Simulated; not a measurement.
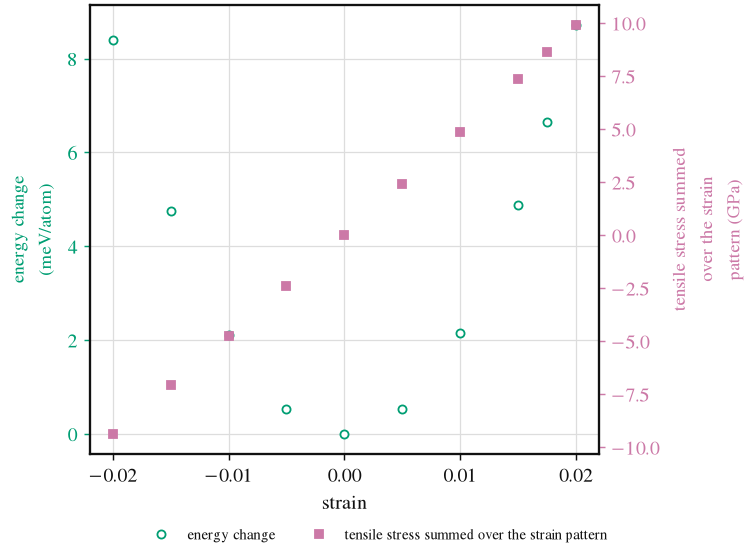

Plotted: energy change and tensile stress summed over the strain pattern against strain for ZnO, space group P6_3/mmc (No. 194).

Starting cell:
```yaml
crystal:
  lattice:
    - [3.26628, 0.00000, 0.00000]
    - [-1.63314, 2.82868, 0.00000]
    - [0.00000, 0.00000, 6.16885]
  atoms:
    - { symbol: Zn, position: [0.00000, 0.00000, 0.75000] }
    - { symbol: Zn, position: [0.00000, 0.00000, 0.25000] }
    - { symbol: O, position: [0.33333, 0.66667, 0.25000] }
    - { symbol: O, position: [0.66667, 0.33333, 0.75000] }
```

How it was computed, with an electronic-structure code: homogeneous strain of a crystal along one Voigt pattern with engineering shear, fractional coordinates fixed, by plane-wave density functional theory with PAW datasets, free energies less that of the undisturbed cell; scalar-relativistic. Level: PBE with D3(BJ), no spin polarisation.

| setting | value |
| --- | --- |
| wave cutoff | 420 eV |
| k mesh | 12×12×6 |
| occupations | Gaussian |
| smearing width | 0.05 eV |
| k shift | (0, 0, 0) (mesh steps) |
| start | relaxed |
| strain pattern | (1, -1, 0, 0, 0, 0) (xx yy zz yz xz xy with engineering shear) |

Is the starting structure at a minimum along this coordinate?

Yes: the energy rises on both sides of the starting structure, which is therefore a minimum along this path.

How does the tensile stress summed over the strain pattern vary with strain?

It rises from −9.4 GPa at strain −0.0200 to 9.9 GPa at 0.0200, and changes sign near 0.0000.

What does the calculation give for the slope of tensile stress?

481 GPa.

Time and hardware: 10 of the runs behind this (PBE+D3(BJ) single point; inputs of 4 atoms) needed 2.1 to 3.9 s of wall time each (median 3.8 s), on one thread of AMD EPYC 9R45 (Zen 5). Launch command: `dft run input.yaml --threads 1 --pin off --max-ram 2560MiB --backend cpu --events-out ev --progress --plain --runs-dir out`. The hosts were shared, and the program was a development build.
